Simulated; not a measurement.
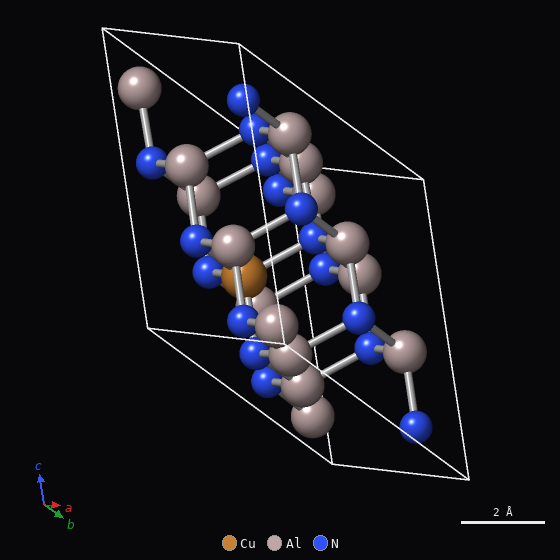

The figure gives a ball-and-stick picture of the atoms, viewed from a general direction. The lines enclose the supercell; boundary atoms appear with their images. The host is AlN, in a cell of 32 sites, and the cell carries a charge of +1.

**What imperfection does the supercell contain?**

Copper on an aluminium site (a substitutional impurity). It is bonded to four N in a tetrahedral arrangement at about 2.0 Å.

Electronic-structure method: DFT PBE, scalar-relativistic, plane waves, PAW. Parameters: a kinetic-energy cutoff of 420 eV, a 2×2×2 k-point grid, Gaussian smearing of 0.01 eV, collinear spins.

**Is the defect magnetic?**

Yes, 3.0 μB in the cell.

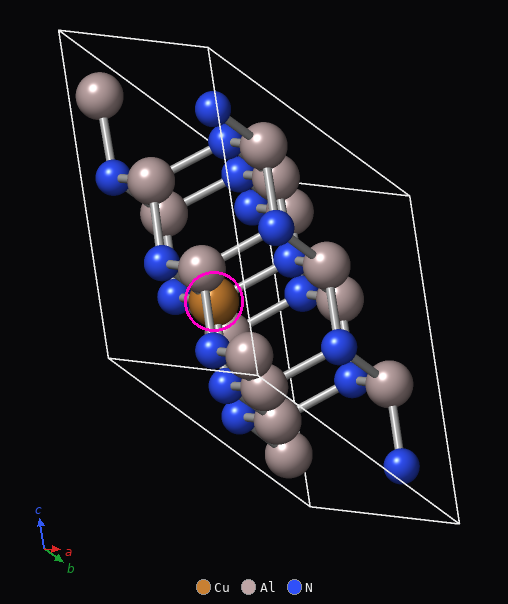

The same cell with a ring at the defect's site.

The atoms were relaxed in the host's cell with the program, DFT PBE, scalar-relativistic, plane waves, PAW.

The PBE relaxation behind this (32 atoms in its input) took 37 s of wall time on 4 threads (processor not recorded). Launch command: `dft run input.yaml --threads 4 --pin off --max-ram 6144MiB --backend cpu --events-out ev --progress --plain --runs-dir out`. The program was a development build.
